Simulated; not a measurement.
# Single-point calculation, with input and output: In32Se31 (part 1 of 3)

The run: single-point calculation of In32Se31 (defect cell, 63 atoms in the cell). Method and program: DFT PBE, scalar-relativistic, plane waves, PAW, spin-polarised.

The structure derives from an entry of the Crystallography Open Database.

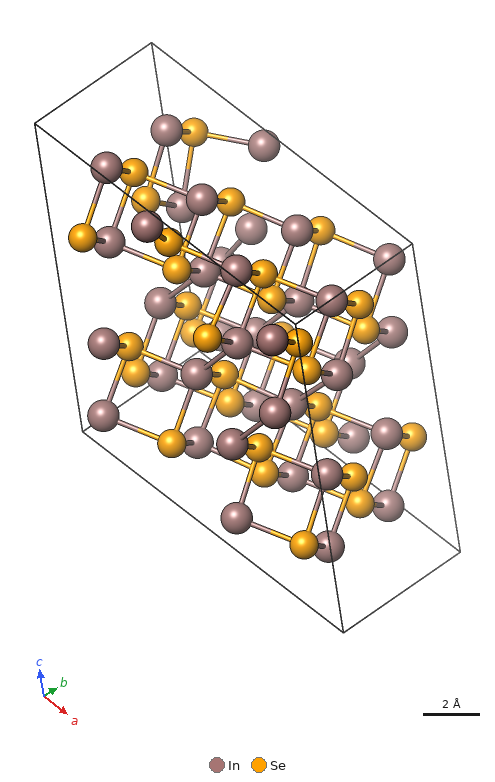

The structure (ball-and-stick view of the cell of the calculation, seen slightly off an axis). An atom can appear more than once, as a periodic image.

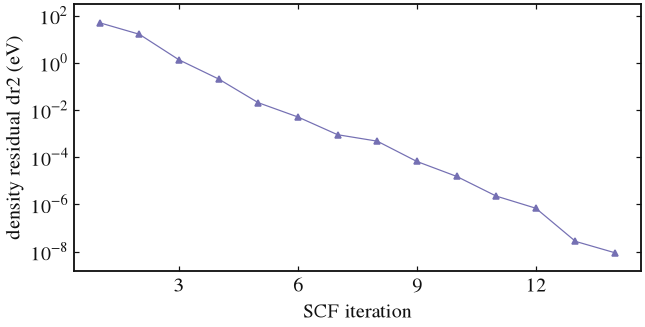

Convergence of the self-consistent field: density residual dr2 against the SCF iteration. The residual falls at every step.

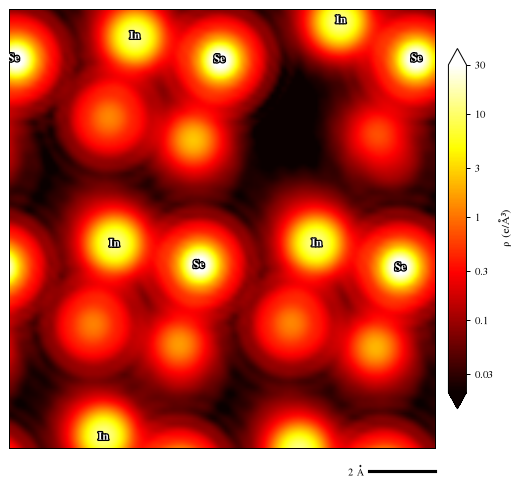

Valence charge density (pseudo) on the (100) plane of the calculation cell. The section cuts through In and Se sites. In–Se (2.63 Å): the density is about 0.43 e/Å³ at the midpoint. In–Se (2.73 Å): the density is about 0.34 e/Å³ at the midpoint. Away from the nuclei the density in this plane falls to 0.007 e/Å³ at its lowest. The plotted fields are those of the smooth pseudo-waves, so they aren't physical inside the PAW spheres.

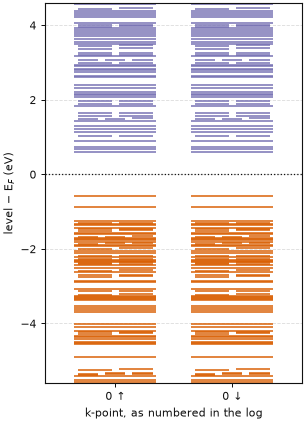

Kohn–Sham levels near the Fermi level (dotted) at the few k-points that the log prints; levels within 0.02 eV of each other stand side by side. Among these points the highest filled and lowest empty levels are 1.17 eV apart, which is the gap on the mesh.

These pictures come from the run below.

**The input**
```yaml
crystal:
  lattice:
    - [3.19883, 8.22, -8.647305]
    - [-3.19883, 8.22, 8.647305]
    - [10.136391, -8.22, 4.323652]
  atoms:
    - { symbol: In, position: [0.6589964688, 0.7314708982, 0.8906833244] }
    - { symbol: In, position: [0.4100105012, 1.0181074303, 0.9281336604], spin: 0.2 }
    - { symbol: In, position: [0.1610571999, 0.9846185379, 0.3948797937] }
    - { symbol: In, position: [0.6496497749, 0.2300711962, 0.8858595895] }
    - { symbol: In, position: [0.4018252942, 0.4886396416, 0.8866394756] }
    - { symbol: In, position: [0.1557484616, 0.7361024806, 0.8857716807] }
    - { symbol: In, position: [0.8978071937, 0.984608254, 0.8866614916] }
    - { symbol: In, position: [0.1527292171, 0.4853735715, 0.3897038532] }
    - { symbol: In, position: [0.9101262983, 0.7334412461, 0.3950704263] }
    - { symbol: In, position: [0.6524467722, 0.9852830054, 0.3887417924] }
    - { symbol: In, position: [0.1473435685, 0.2412686541, 0.8888542613] }
    - { symbol: In, position: [0.9009513429, 0.4843131118, 0.8853598365] }
    - { symbol: In, position: [0.9030678618, 0.2359506366, 0.3887562688] }
    - { symbol: In, position: [0.654973242, 0.4846436521, 0.3892548207] }
    - { symbol: In, position: [0.4039994099, 0.7366983926, 0.3897688512] }
    - { symbol: In, position: [0.4042373379, 0.2339244624, 0.3892034724] }
    - { symbol: In, position: [0.8503768384, 0.7635424054, 0.1142881412] }
    - { symbol: In, position: [0.6093984832, 0.0060515128, 0.1158113914] }
    - { symbol: In, position: [0.3231814506, -0.0258225023, 0.6135590591], spin: 0.2 }
    - { symbol: In, position: [0.8444096287, 0.2646373912, 0.1091042583] }
    - { symbol: In, position: [0.5948582935, 0.5153470023, 0.1094032715] }
    - { symbol: In, position: [0.3440665169, 0.7642898747, 0.1090503286] }
    - { symbol: In, position: [0.0937297557, 0.0141360227, 0.1093475398] }
    - { symbol: In, position: [0.3476069054, 0.5154115573, 0.6118719261], spin: 0.2 }
    - { symbol: In, position: [0.1398350232, 0.7903896912, 0.6136020835], spin: 0.2 }
    - { symbol: In, position: [0.8439507072, 0.0121768415, 0.6081831105] }
    - { symbol: In, position: [0.3386733708, 0.2746505325, 0.1136775206] }
    - { symbol: In, position: [0.0936007466, 0.5144028334, 0.1083384512] }
    - { symbol: In, position: [0.0957815656, 0.2640168062, 0.6081694941] }
    - { symbol: In, position: [0.8559720958, 0.5153150816, 0.6076905599] }
    - { symbol: In, position: [0.5963389562, 0.7642046353, 0.6119446858], spin: 0.2 }
    - { symbol: In, position: [0.5921920128, 0.2515876785, 0.607639906] }
    - { symbol: Se, position: [0.0881883296, 0.077696909, 0.6660879148] }
    - { symbol: Se, position: [0.8458948754, 0.0751589541, 0.1653350598] }
    - { symbol: Se, position: [0.3376262748, 0.32444992, 0.660923056] }
    - { symbol: Se, position: [0.1002228363, 0.5882037362, 0.6613445405] }
    - { symbol: Se, position: [0.8363601462, 0.8231491955, 0.6609644202] }
    - { symbol: Se, position: [0.5729599789, 0.0610401985, 0.6613916324] }
    - { symbol: Se, position: [0.837280666, 0.5725462388, 0.1632501565] }
    - { symbol: Se, position: [0.5897876624, 0.8190466757, 0.1652905016] }
    - { symbol: Se, position: [0.3363728958, 0.0788265912, 0.1606244126] }
    - { symbol: Se, position: [0.8372821905, 0.3228858418, 0.660353276] }
    - { symbol: Se, position: [0.59073701, 0.5730844778, 0.6639183699] }
    - { symbol: Se, position: [0.5814294348, 0.3239137342, 0.1606330132] }
    - { symbol: Se, position: [0.3374811293, 0.5754632797, 0.1636229123] }
    - { symbol: Se, position: [0.0903485631, 0.8255705838, 0.1632388903] }
    - { symbol: Se, position: [0.0877770912, 0.3257721656, 0.1635497808] }
    - { symbol: Se, position: [0.160198678, 0.6749309321, 0.33546893], spin: 0.2 }
    - { symbol: Se, position: [0.9122051807, 0.9236504554, 0.3362564869] }
    - { symbol: Se, position: [0.6541825925, 0.9214028263, 0.8375733473], spin: 0.2 }
    - { symbol: Se, position: [0.1622351054, 0.1738585335, 0.3366126684] }
    - { symbol: Se, position: [0.9088499298, 0.4249273702, 0.3347216719] }
    - { symbol: Se, position: [0.6625273242, 0.6740725061, 0.3367101348] }
    - { symbol: Se, position: [0.4094047925, 0.9254967941, 0.3346733694] }
    - { symbol: Se, position: [0.6574818114, 0.4189985584, 0.8308611949] }
    - { symbol: Se, position: [0.4159692696, 0.6831923608, 0.8374671508], spin: 0.2 }
    - { symbol: Se, position: [0.1649421918, 0.9276269156, 0.8357022123] }
    - { symbol: Se, position: [0.6594536816, 0.1730872934, 0.3329328334] }
    - { symbol: Se, position: [0.4138218958, 0.4286023774, 0.3427814336] }
    - { symbol: Se, position: [0.4079910294, 0.1707996803, 0.8357555064] }
    - { symbol: Se, position: [0.1573381977, 0.4288120465, 0.8309592451] }
    - { symbol: Se, position: [0.9118028432, 0.673280342, 0.8309004927] }
    - { symbol: Se, position: [0.9019059101, 0.1734224852, 0.8309515512] }
magnetization:
  spin_polarized: true
basis:
  ecutwfc: 420
  fft_grid_basis: typed
kpoints:
  mp_grid: { grid: [1, 1, 1] }
hamiltonian:
  xc: pbe
  pseudopotentials: { kind: paw }
scf:
  occupations: { method: gaussian, width: 0.05 }
output:
  forces: true
  stress: false
  eigenvalues: true
  bader: true
  write_density: true
  volumetric_format: npy
  populations: true
```

Launched with:
```bash
dft run input.yaml --threads 8 --pin off --max-ram 16384MiB --backend cpu --events-out ev --progress --plain --runs-dir out
```

**Output**
```
Engine: dft, x86_64-unknown-linux-gnu
Pseudopotentials: kind: paw
Pseudopotential: In, paw, valence charge 13, recommended cutoff 420 eV (normal), In.paw
Pseudopotential: Se, paw, valence charge 16, recommended cutoff 420 eV (normal), Se.paw
Functional definition: PBE
  parameter kappa = 0.804
  parameter beta = 0.06672455060314922
  exchange = pbe_x(kappa = kappa, mu = beta*pi^2/3)
  correlation = pbe_c(beta = beta)
Crystal: 63 atoms, lattice volume = 1668.382 Å³
Basis set: ecut = 420 eV, 32573 PW (Γ), exchange–correlation on 180×180×192 points (8 copies of the dense FFT grid, shifted against one another)
Bands: 549, of which v1, the nominal top of the filled ones, is band 456 counted from 1 (455 counted from 0)
Symmetry: 1 space group operations
Space group: P1 (ITA 1), of the structure as read, at distance tolerance 1.2e-4 Å
Magnetic group: BNS 1.1 (UNI 1), of the structure as read, at distance tolerance 1.2e-4 Å
k-points: 1
Non-local potential: In, projectors of the file, l = 0: 2, l = 1: 2, l = 2: 2, l = 3: 2
Non-local potential: Se, projectors of the file, l = 0: 2, l = 1: 2, l = 2: 3, l = 3: 1
PAW form: soft (Blöchl's): semilocal exchange-correlation on the pseudo side does not see the compensation charge
PAW one-centre angular grid: In, 590 points (default); XC on 64 Gauss nodes
PAW one-centre angular grid: Se, 590 points (default); XC on 64 Gauss nodes
Initial density: superposition of atomic densities (chi_scale 0.1, normalization cell, long waves kept (reshape's long-wave potential 0.17 eV rms))
Starting moments: Σ|m| = 1.6 μB on 8 of 63 sites
Initial wavefunctions: pseudopotential atomic-orbital guess
Functional: x = pbe(κ = 0.804, μ = 0.2195149727645171), c = pbe(β = 0.06672455060314922)
```

Cost: the run behind this (63 atoms in its input) took 2.7 min (wall time) on 8 threads of Intel Xeon Platinum 8488C (Sapphire Rapids), with a peak memory of 4.8 GiB. The host was shared, and the program was a development build.
